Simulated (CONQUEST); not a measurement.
**Single-point calculation, with input and output: Ta**

System: Ta (Fm-3m, 2 atoms in the cell).
Method: Kohn-Sham DFT of a periodic cell, PBEsol, PseudoDojo NC PBEsol, no spin polarisation (CONQUEST 1.3).

The structure derives from an entry of the Crystallography Open Database.

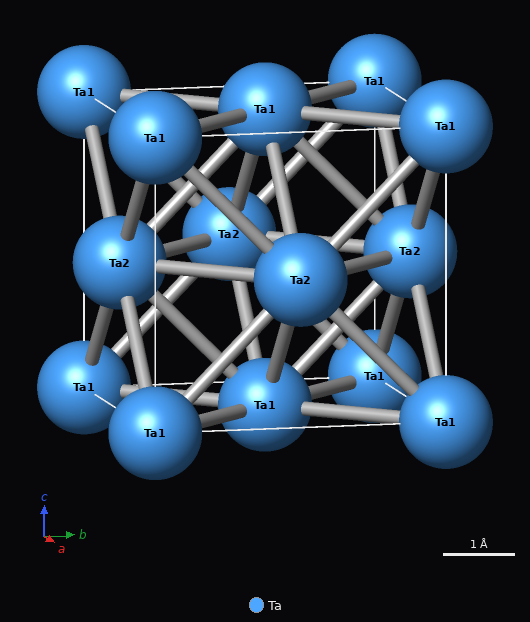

**Figure 1.** The structure (ball-and-stick view of the cell 2 times as large as that of the calculation, set on its symmetry axes, seen slightly off an axis; atoms are numbered from 1 in the order of the input). Near neighbours in the crystal (not all of them lie inside the picture): Ta has 12 Ta at 2.98 Å.

### The input
```
IO.Title Ta
IO.Coordinates coords.dat
IO.FractionalAtomicCoords T
IO.Iprint 2
IO.Iprint_init 1
General.NumberOfSpecies 1
General.PseudopotentialType hamann
AtomMove.TypeOfRun static
AtomMove.FullStress T
Grid.GridCutoff 120
DM.SolutionMethod diagon
Diag.MPMesh T
Diag.GammaCentred T
Diag.MPMeshX 9
Diag.MPMeshY 9
Diag.MPMeshZ 6
Diag.kT 0.00183747
minE.SCTolerance 1e-6
SC.MaxIters 100
IO.AtomChargeOutput T
IO.DumpChargeDensity T
IO.DumpESPot T
%block ChemicalSpeciesLabel
1 180.950 Ta
%endblock
```

Machine: 1 thread of Intel Xeon (Granite Rapids), 32 GiB of memory available, shared host.

Run as:
```bash
OMP_NUM_THREADS=1 Conquest
```

### The program's output
```
Simulation cell dimensions:     5.6389 a0 x     5.6389 a0 x     7.9746 a0

      Atomic coordinates (a0)
         Atom         X         Y         Z  Species
            1    0.0000    0.0000    0.0000        1
            2    2.8195    2.8195    3.9873        1

         Monkhorst-Pack mesh:   9 x   9 x   6 gamma-centred
        This calculation includes non-local pseudopotentials,
         with a maximum core radius of      7.69991177

    Job title: Ta
    Job to be run: static calculation

    Ground state search:
      Support functions represented with PAO basis
      1:1 PAO to SF mapping
      Non-spin-polarised electrons
      Solving for the K matrix using diagonalisation
      Using Fermi-Dirac smearing

    Integration grid size:     32 x   32 x   40

    Integration grid spacing:  0.176 a0 x 0.176 a0 x 0.199 a0

    Number of species:  1
    --------------------------------------------------------
    |   #  mass (au)  Charge (e)  SF Rad (a0)  NSF  Label  |
    --------------------------------------------------------
    |   1    180.950      13.000        7.975   19  Ta     |
    --------------------------------------------------------
          SCF tolerance:                 0.00000100
          SCF iterations:               100

    LibXC version:  6. 2. 2
    Using the GGA functional Perdew, Burke & Ernzerhof SOL
    Using the GGA functional Perdew, Burke & Ernzerhof SOL

           radial cut-off to be used is taken to be max PAO cut-off radius for this species:    7.699912

           greatest ang. mom. for making density from PAOs:  2
    Minimum blocs/proc is      640. Maximum blocs/proc is      640
    set_atom_dens: In set_atomic_density, electrons :      26.000000000000
 matrix_size & matrix_size_padH =           38          38

    Screened ion int: energy:     -89.849089409732 Ha

    new_SC_potl: Starting.  Tolerance:  0.10000E-05

    PulayMixSC: Starting Pulay mixing, A_up =  0.500 A_dn =  0.500
    PulayMixSC: Spin non-polarised calculation.
          Harris-Foulkes Energy            :      -130.136241330506522 Ha
          GroundState Energy (E-(1/2)TS)   :      -130.136531045144295 Ha
          Free Energy (E-TS)               :      -130.136820759782069 Ha
          DFT Total Energy                 :      -130.111782649516044 Ha
          Total number of electrons        :        26.000000000000398
    PulayMixSC: Pulay iteration     1 residual:              0.31713E-02
          Harris-Foulkes Energy            :      -130.121287698713331 Ha
          GroundState Energy (E-(1/2)TS)   :      -130.121598841311368 Ha
          Free Energy (E-TS)               :      -130.121909983909404 Ha
          DFT Total Energy                 :      -130.119929783187018 Ha
          Total number of electrons        :        26.000020865483823
    PulayMixSC: Pulay iteration     2 residual:              0.10619E-02
          Harris-Foulkes Energy            :      -130.120348391328292 Ha
          GroundState Energy (E-(1/2)TS)   :      -130.120676223967450 Ha
          Free Energy (E-TS)               :      -130.121004056606637 Ha
          DFT Total Energy                 :      -130.120322851644914 Ha
          Total number of electrons        :        26.000036715413032
    PulayMixSC: Pulay iteration     3 residual:              0.27237E-03
          Harris-Foulkes Energy            :      -130.120324782554121 Ha
          GroundState Energy (E-(1/2)TS)   :      -130.120654044057574 Ha
          Free Energy (E-TS)               :      -130.120983305560998 Ha
          DFT Total Energy                 :      -130.120324673924387 Ha
          Total number of electrons        :        26.000042617595522
    PulayMixSC: Pulay iteration     4 residual:              0.11458E-04
          Harris-Foulkes Energy            :      -130.120324207236592 Ha
          GroundState Energy (E-(1/2)TS)   :      -130.120653655638819 Ha
          Free Energy (E-TS)               :      -130.120983104041045 Ha
          DFT Total Energy                 :      -130.120324170591545 Ha
          Total number of electrons        :        26.000042818209472
    PulayMixSC: Pulay iteration     5 residual:              0.44421E-05
          Harris-Foulkes Energy            :      -130.120324405147301 Ha
          GroundState Energy (E-(1/2)TS)   :      -130.120653754650561 Ha
          Free Energy (E-TS)               :      -130.120983104153794 Ha
          DFT Total Energy                 :      -130.120324405040918 Ha
          Total number of electrons        :        26.000042306011974
    PulayMixSC: Pulay iteration     6 residual:              0.22626E-06
    PulayMixSC: Reached SCF tolerance of  0.22626E-06 after      6 iterations
      | Number of electrons      =        26.000042
      |* band energy as 2Tr[K.H] =       -32.100976821637751 Ha
      |  screened ion-ion energy =       -89.849089409732144 Ha
      |  Ha correction           =         0.876366513611720 Ha
      |  XC correction           =        -9.046627934815247 Ha
      | GS Energy as E-(1/2)TS   =      -130.120653754650561 Ha
      | Free Energy as E-TS      =      -130.120983104153794 Ha
      |* Harris-Foulkes energy   =      -130.120324405147301 Ha
      |* DFT total energy        =      -130.120324405040918 Ha
      |  estimated accuracy      =        -0.000000000106382 Ha

    force: Forces on atoms (Ha/a0)
    force:  Atom   X              Y              Z
    force:     1  -0.0000000000  -0.0000000000   0.0000000000
    force:     2   0.0000000000  -0.0000000000  -0.0000000000

    force: Maximum force :        0.00000000(Ha/a0) on atom         2 in z direction
    force: Force Residual:        0.00000000 Ha/a0
    force: Total stress:          4.39747433     0.00000000     0.00000000 GPa
                             0.00000000     4.39747433     0.00000000
                             0.00000000     0.00000000     4.10141132
    force: Average pressure:     -4.29878666 GPa

    force: Finished force
    get_E_and_F: Change in energy during last step of electronic optimisation: -0.19791E-06

    BIBLIOGRAPHY: Please consider citing the following references in the conquest.bib file

    CONQUEST:         Bowler2002pt, Miyazaki2004, Nakata2020
    Basis:            Bowler2019
    DM:               Bowler:2006xr
    Pseudopotentials: Hamann2013, Bowler2019
    XC references from LibXC:
```

### File coords.dat
```
    5.6389250246     0.0000000000     0.0000000000
    0.0000000000     5.6389250246     0.0000000000
    0.0000000000     0.0000000000     7.9746442459
2
  0.0000000000   0.0000000000   0.0000000000 1 T T T
  0.5000000000   0.5000000000   0.5000000000 1 T T T
```

### Key numbers

```tsv
quantity	value
outcome	converged
space group (tolerance 0.01 Å)	Fm-3m (225)
electrons treated	26
free energy	−3540.7723 eV
Fermi energy	−6.580 eV
gap on the k-point mesh	none (metallic)
pressure	−4.30 GPa
largest force (length of the vector)	under 0.001 eV/Å
wall time	46 s
peak memory	0.53 GiB
```

### Remarks

Spin–orbit coupling is left out, which matters for Ta.
